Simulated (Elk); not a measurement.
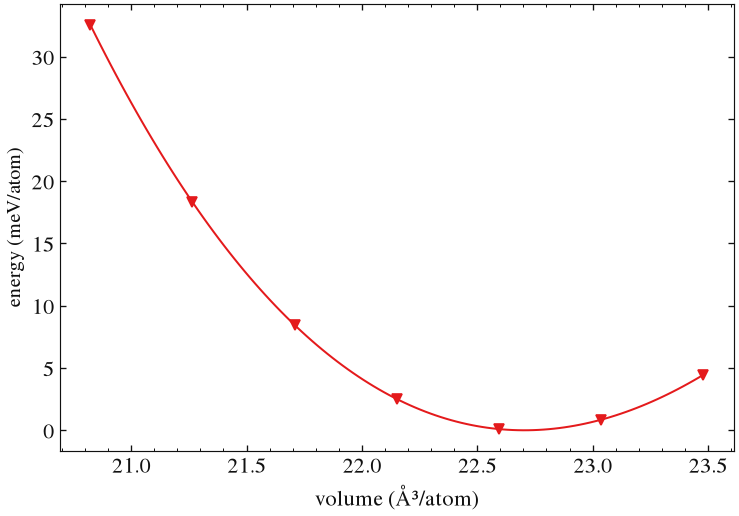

The plot gives the computed energy against volume for GeSe, space group Fm-3m (No. 225).

Starting cell:
```yaml
crystal:
  lattice:
    - [0.00000, 2.80845, 2.80845]
    - [2.80845, 0.00000, 2.80845]
    - [2.80845, 2.80845, 0.00000]
  atoms:
    - { symbol: Se, position: [0.50000, 0.50000, 0.50000] }
    - { symbol: Ge, position: [0.00000, 0.00000, 0.00000] }
```

Computed with Elk 11.2.3 (patched build): all-electron LAPW DFT, no spin polarisation; energies at scaled volumes of the given cell, shape and fractions fixed, counted from the fit's minimum, third-order Birch-Murnaghan fit. Level: PBE.

- k mesh: 8×8×8
- occupations: Fermi–Dirac
- smearing width: 0.05 eV
- potentials: APW+lo converged
- program settings: rgkmax 10

This calculation gives: equilibrium volume 22.70 Å³/atom and bulk modulus 57.2 GPa.

Now Ge is replaced by Pb on all its sites, which gives PbSe in the same structure. Predict the effect.

The equilibrium volume rises from 22.70 to 30.06 Å³/atom (+32 %) and the bulk modulus falls from 57.2 to 47.0 GPa (−18 %).

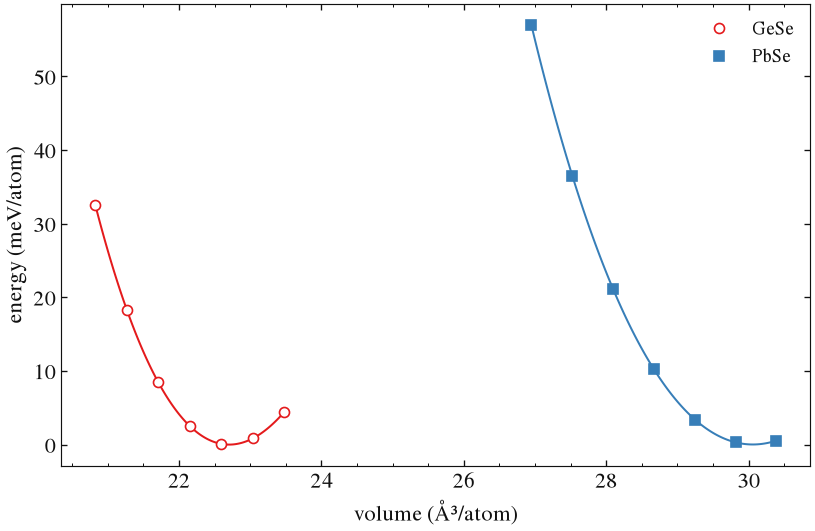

The two results together.

For PbSe, limits of the calculation: spin-orbit coupling left out, heavy elements.

V0 and the bulk modulus come from third-order Birch–Murnaghan fits.

Of two timed runs behind this (PBE single point; inputs of 2 atoms), the shorter needed 2.8 min of wall time and the longer 2.9 min, on 4 threads of Arm Neoverse V2 or Intel Xeon Platinum 8488C (Sapphire Rapids). Launch command: `OMP_NUM_THREADS=4 elk`. The hosts were shared with other jobs.
